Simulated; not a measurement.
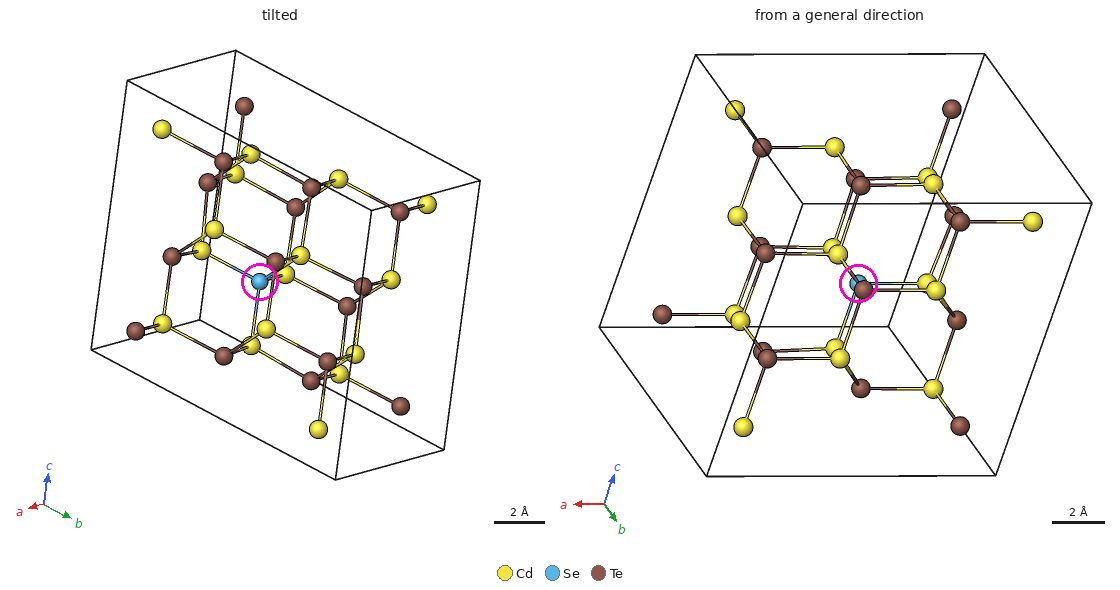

The figure gives a ball-and-stick picture of the atoms, viewed slightly off an axis and from a general direction. The wireframe shows the supercell. The host is CdTe, in a cell of 32 sites, and the cell is neutral. A ring marks the defect's site.

### How does this supercell depart from the perfect host?

Selenium on a tellurium site (a substitutional impurity). It is bonded to four Cd in a tetrahedral arrangement at about 2.7 Å.

The atoms were relaxed in the host's cell with the program, DFT PBEsol, scalar-relativistic, plane waves, PAW.

Cost: the PBEsol relaxation behind this (32 atoms in its input) took 79 s (wall time) on 8 threads of Arm Neoverse V2, with a peak memory of 3.5 GiB. The machine was shared, so the time is rough. The program was a development build.
